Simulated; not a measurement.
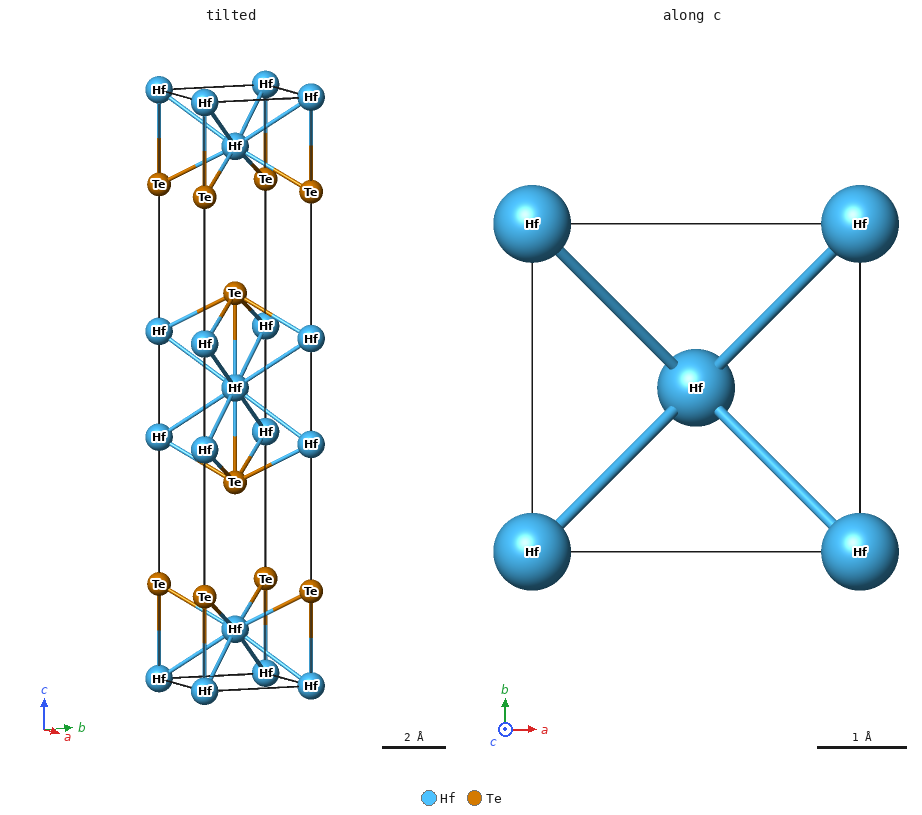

View slightly off an axis and along the c axis, drawn as a ball-and-stick model. The box is the conventional unit cell; atoms on or close to its faces, edges and corners are drawn wherever they repeat. Cell: a = 3.71 Å, b = 3.71 Å, c = 18.99 Å, α = 90.00°, β = 90.00°, γ = 90.00°.

The model was built from a structure listed in the Materials Project. Earlier steps of the study may have refined or changed the cell and positions. It went into a calculation with the program.

> Caption:

This is Hf$_{3}$Te$_{2}$. The lattice is body-centred tetragonal and the space group I4/mmm (No. 139). Content of the cell: 6 Hf, 4 Te (Z = 2). Te is surrounded by five Hf at about 2.9 to 3.0 Å. Hf takes two kinds of site: 4e with four Te and four Hf in a distorted cubic arrangement (about 2.9 Å to Te, 3.1 Å to Hf); 2a with eight Hf and two Te (about 3.1 Å to Hf, 3.0 Å to Te). Some metal-metal contacts may not be counted. The contacts within bonding distance build Hf3Te2 layers parallel to (001).

The calculation used an electronic-structure code, DFT PBE, scalar-relativistic, plane waves, PAW, with an energy cutoff of 420 eV, k-points about 0.17 Å⁻¹ apart, Gaussian smearing of 0.1 eV, no spin polarisation.

> What does the calculation say: metal or gapped?

No gap: in this calculation bands cross the Fermi level.

> What net charge does each kind of atom have (Bader)?

Hf +0.54 to +0.74 e; Te -1.01 e.

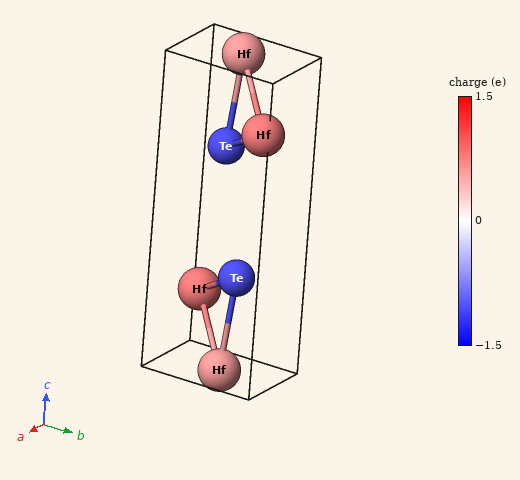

The atoms coloured by those charges. The run's cell of 5 atoms is drawn in a reduced setting, so axes and origin can differ from the first picture.

> Does the calculation find this structure at rest?

Yes. All forces vanish to within 0.01 eV/Å. The pressure is 0.0 GPa, close to zero.

The PBE single point behind this (5 atoms in its input) took 3.8 min on one thread of Intel Xeon 6975P-C (Granite Rapids), with a peak memory of 2.3 GiB. The command was `dft run input.yaml --threads 1 --pin off --max-ram 2560MiB --backend cpu --events-out ev --progress --plain --runs-dir out`. The host was shared, so the time is rough. The program was a development build.
